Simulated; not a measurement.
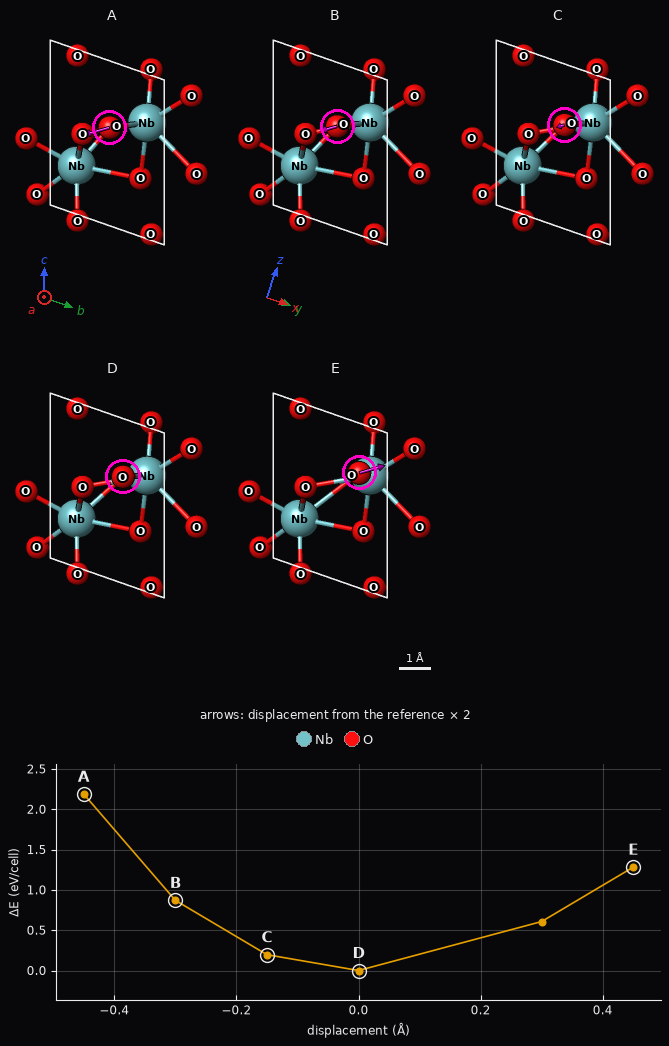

Solid Nb₂O₅ (C2): an O atom (one in each cell of 7 atoms) is moved along Cartesian [1 1 1], all else fixed. The lettered frames are marked on the plot. The picture is a ball-and-stick view of the cell of the calculation, seen along the a axis. The ringed atoms are those of the scanned coordinate. Purple arrows: displacements from the reference.

Computed with DFT r2SCAN, scalar-relativistic, plane waves, PAW. Set-up: plane-wave cutoff 500 eV; k-point mesh 8 × 8 × 6; occupations gaussian; smearing width 0.05 eV; no spin polarisation. Energies (free energies at the smearing named) are counted from the relaxed crystal.

**What does the scan show?**

The lowest computed point lies at the displacement 0.00 Å (0.00 eV/cell). The curvature at zero is about 16 eV/Å². The well is lopsided: at ±0.45 Å the energy is 1.7 times higher on the negative side. At the highest point the shortest interatomic distance is 1.67 Å, against 1.87 Å in the reference. The distortion takes the space group from C2 to P1.

Timing: 6 of the runs behind this (r2SCAN single point; inputs of 7 atoms) took 29 to 96 s of wall time each (median 87 s), on 2 threads of Arm Neoverse V2 or Intel Xeon at 2.5 GHz (Skylake/Cascade Lake). The hosts were shared, so the times are rough. The program was a development build.
